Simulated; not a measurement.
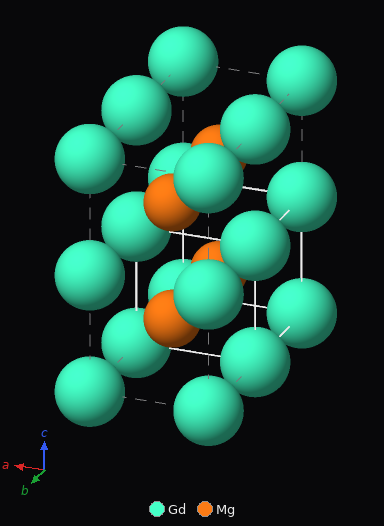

View from a general direction, drawn as a spheres-only model. A 1×2×2 array of cells is drawn; the conventional unit cell has the solid edges. Cell: a = 3.395 Å, b = 3.395 Å, c = 3.395 Å, α = 90.00°, β = 90.00°, γ = 90.00°.

In words:

- The material is GdMg.
- It is primitive cubic, space group Pm-3m (No. 221).
- The structure is of the kind named caesium chloride (CsCl, B2) type.
- Content of the cell: 1 Gd, 1 Mg (Z = 1).
- The Gd atoms are each bonded to eight Mg in a cubic arrangement at about 2.9 Å. The Mg atoms are each bonded to eight Gd in a cubic arrangement at about 2.9 Å.

The structure was taken from a structure as deposited in the Crystallography Open Database. The cell was then strained or its atoms displaced on purpose. An electronic-structure calculation with the program was run on it.

At this level of theory the cell isn't at rest (compressed, at 21 GPa), so its distances can differ from those at equilibrium, the more so the softer the solid.

Timing: the run behind this (2 atoms in its input) needed 12 s (wall time) on one thread of Arm Neoverse V1, with a peak memory of 0.29 GiB. The host was shared, so the time is rough. The program was a development build.
